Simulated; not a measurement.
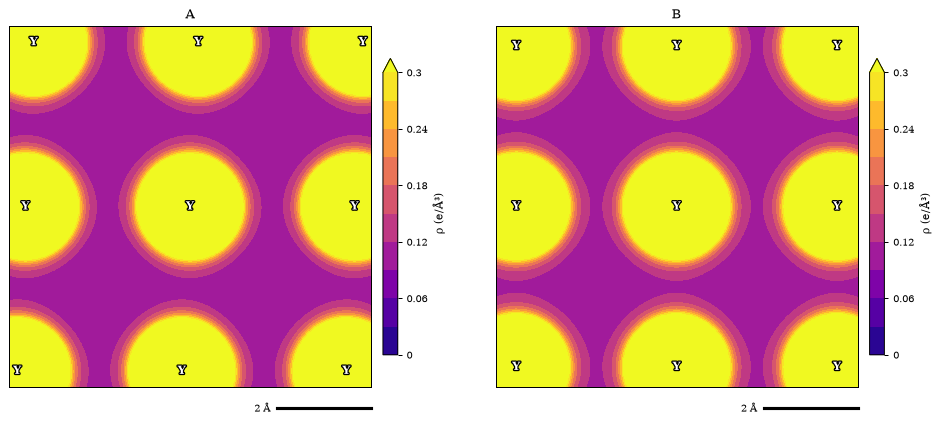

Y. The valence electron density of two cells that differ in size and shape, on the (101) plane of each (indices in the axes of the calculation cell), at one length scale and on one colour scale; one has 28.4 and the other 29.9 Å³ an atom.

Computed without spin polarisation.

Level of theory: DFT PBEsol, scalar-relativistic, plane waves, PAW.

The density is the valence pseudo-density of a PAW calculation; it isn't the true density close to the nuclei.

The larger cell:

```
CELL_PARAMETERS angstrom
0.00000 2.42287 2.54712
2.42287 0.00000 2.54712
2.42287 2.42287 0.00000
ATOMIC_POSITIONS crystal
Y 0.00000 0.00000 0.00000
```

The smaller cell: a = 3.426 Å, b = 3.426 Å, c = 3.426 Å, α = 60.00°, β = 60.00°, γ = 60.00°.

Which panel shows the smaller cell, and what does the compression change?

Panel B is the smaller cell, by 5 % in volume. From the larger cell to the smaller, one Y–Y contact goes from 3.52 to 3.43 Å, and the density at its midpoint from 0.11 to 0.12 e/Å³; the pressure goes from 1.3 to 3.8 GPa.

Of two timed runs behind this (PBEsol single point), the shorter needed 3.1 s of wall time and the longer 7.5 s, on one thread of Arm Neoverse V1. The hosts were shared, so the times are rough. The program was a development build.
